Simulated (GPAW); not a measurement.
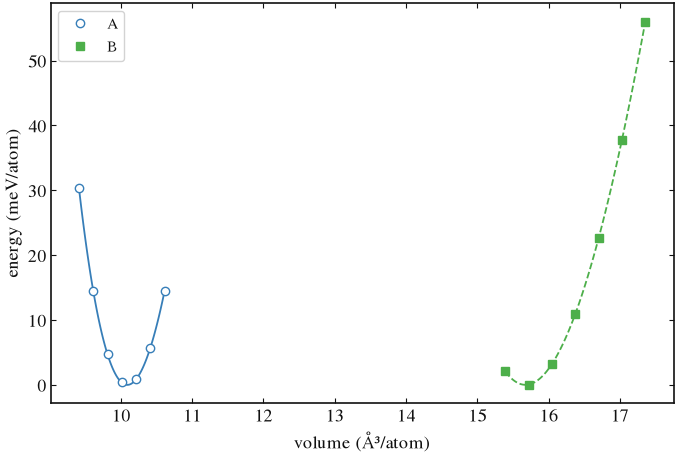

The figure compares two calculations of the energy against volume, each curve from its own zero. The first is for FeO, space group Fm-3m (No. 225).

The cell holds 2 atoms.

Computed with GPAW 26.7.0: PAW DFT in plane waves, on a grid or in atomic orbitals, collinear spins; energies at scaled volumes of the given cell, shape and fractions fixed, counted from the fit's minimum, third-order Birch-Murnaghan fit. Level: PBE, collinear spin.

```json
{"setting": "k mesh", "value": "11×11×11"}
{"setting": "occupations", "value": "Fermi–Dirac"}
{"setting": "smearing width", "value": "0.05 eV"}
{"setting": "potentials", "value": "GPAW PAW data sets (gpaw data 1.2.1)"}
{"setting": "wave cutoff", "value": "800 eV"}
{"setting": "program settings", "value": "basis pw"}
```

In the second, Fe is replaced by Pr on all its sites, which gives PrO in the same structure. The second calculation uses k mesh 9×9×9.

> Which of A and B is the second calculation, and what did the change do?

B. The equilibrium volume rises from 10.09 to 15.68 Å³/atom (+55 %) and the bulk modulus falls from 188 to 123 GPa (−35 %).

For PrO, limits of the calculation: compensation charges of f shells cut short; may lie on a higher state.

V0 and the bulk modulus come from third-order Birch–Murnaghan fits.

Run times: of two timed runs behind this (PBE equation of state; inputs of 2 atoms), the shorter took 3.8 min of wall time and the longer 8.5 min, on one thread of Arm Neoverse V2 or Intel Xeon Platinum 8488C (Sapphire Rapids). The hosts were shared with other jobs, which can slow a run.
